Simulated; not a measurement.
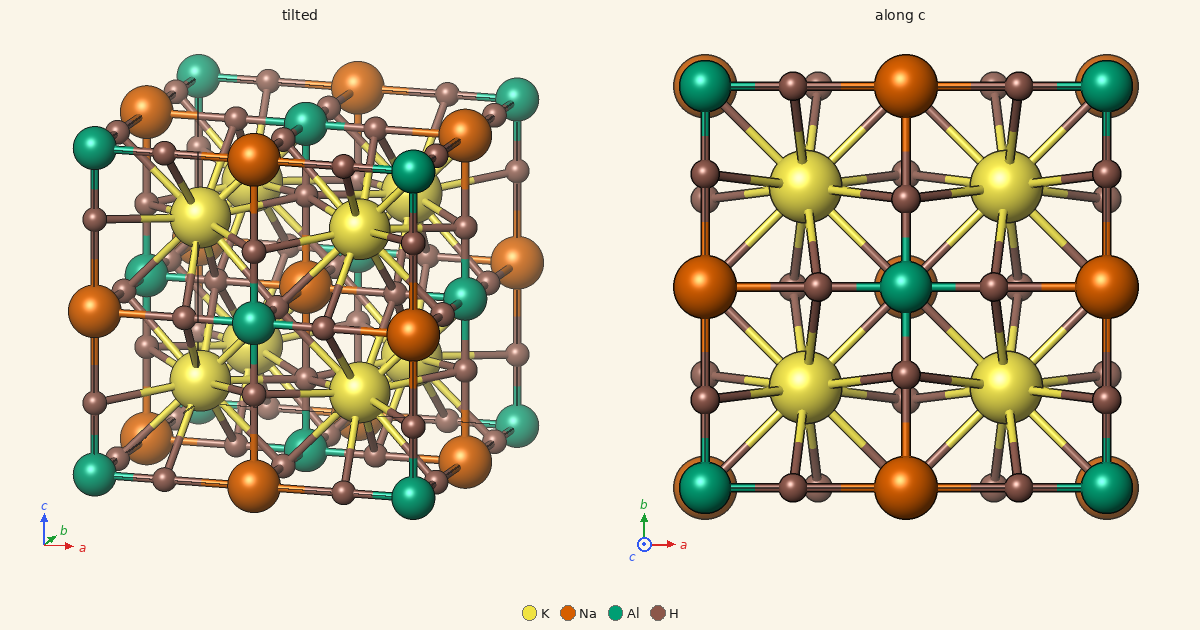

An orthographic ball-and-stick view of the structure, slightly off an axis and along the c axis. The parallelepiped is the conventional unit cell.

K₂NaAlH₆, double perovskite (elpasolite, K₂NaAlF₆ type), space group Fm-3m (No. 225), a = 8.124 Å, b = 8.124 Å, c = 8.124 Å, α = 90.00°, β = 90.00°, γ = 90.00°. The structure comes from a structure listed in the Materials Project. Earlier steps of the study may have refined or changed the cell and positions. It was run through an electronic-structure code as a DFT input.

This one geometry was computed with an electronic-structure code (DFT, plane waves, PAW) at three levels of theory: r2SCAN, PBEsol and PBE.

**How does the band gap change with the level of theory?**

PBEsol: a gap of 2.13 eV, indirect; PBE: a gap of 2.35 eV, indirect; r2SCAN: a gap of 2.94 eV, indirect.

**Collect the results in a table.**

| level | cutoff (eV) | k-mesh of the run's cell | gap (eV) | pressure (GPa) |
| --- | --- | --- | --- | --- |
| r2SCAN | 500 | 6×6×6 | 2.94 | -1.0 |
| PBEsol | 420 | 6×6×6 | 2.13 | -1.0 |
| PBE | 420 | 6×6×6 | 2.35 | 0.0 |

Gaps are taken on the k-mesh, the band path or extra points of each run.

Wall times with 10 atoms in the input: PBE single point, 40 s; PBEsol single point, 40 s; r2SCAN single point, 51 s. They ran on 2 threads of Arm Neoverse V1. The times give a sense of scale, and aren't a controlled comparison. The hosts were shared, so the times are rough. The program was a development build.
